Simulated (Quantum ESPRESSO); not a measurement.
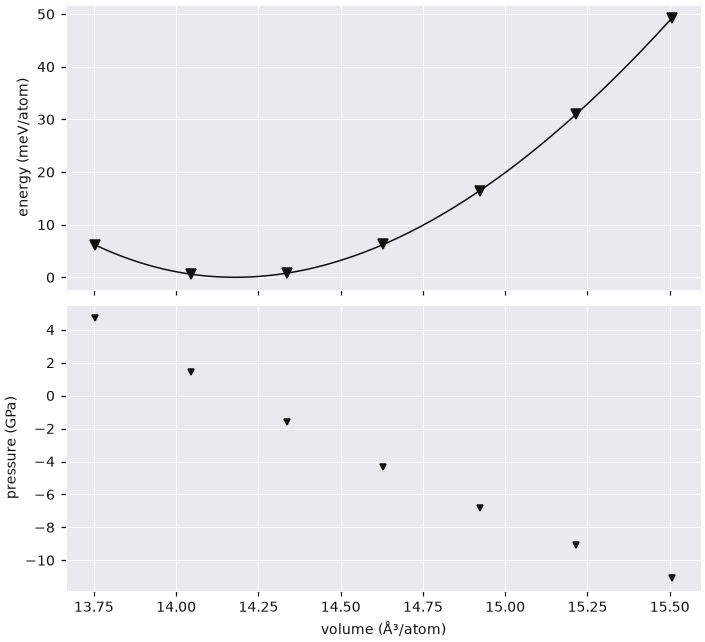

The figure shows the energy and pressure against volume for TiSi, space group Cmmm (No. 65).

Cell as given: a = 2.790 Å, b = 2.790 Å, c = 3.804 Å, α = 90.00°, β = 90.00°, γ = 98.76°; 2 atoms.

How it was computed, with Quantum ESPRESSO 7.5: plane-wave DFT, no spin polarisation; energies at scaled volumes of the given cell, shape and fractions fixed, counted from the fit's minimum, third-order Birch-Murnaghan fit. Level: PBEsol.

| setting | value |
| --- | --- |
| k mesh | 10×10×7 |
| occupations | Fermi–Dirac |
| smearing width | 0.05 eV |
| potentials | GBRV 1.5 PBEsol |
| wave cutoff | 612.3 eV |
| density cutoff | 4898 eV |

Tabulate the plotted points.

```json
{"volume (Å³/atom)": "13.75", "energy (meV/atom)": "6.18", "pressure (GPa)": "4.73"}
{"volume (Å³/atom)": "14.04", "energy (meV/atom)": "0.60", "pressure (GPa)": "1.41"}
{"volume (Å³/atom)": "14.34", "energy (meV/atom)": "0.80", "pressure (GPa)": "-1.62"}
{"volume (Å³/atom)": "14.63", "energy (meV/atom)": "6.25", "pressure (GPa)": "-4.35"}
{"volume (Å³/atom)": "14.92", "energy (meV/atom)": "16.47", "pressure (GPa)": "-6.82"}
{"volume (Å³/atom)": "15.22", "energy (meV/atom)": "30.98", "pressure (GPa)": "-9.05"}
{"volume (Å³/atom)": "15.51", "energy (meV/atom)": "49.35", "pressure (GPa)": "-11.05"}
```

Keep in mind: the atomic fractions, and in a volume scan the shape, are frozen while scaling, which makes layered, chain and framework solids too stiff.

The PBEsol equation of state behind this (2 atoms in its input) took 1.7 min of wall time on 2 MPI ranks of Arm Neoverse V1. The command was `OMP_NUM_THREADS=1 mpirun -n 2 pw.x -nk 2 -in pw.in > pw.out`. The host was shared, so the time is rough.
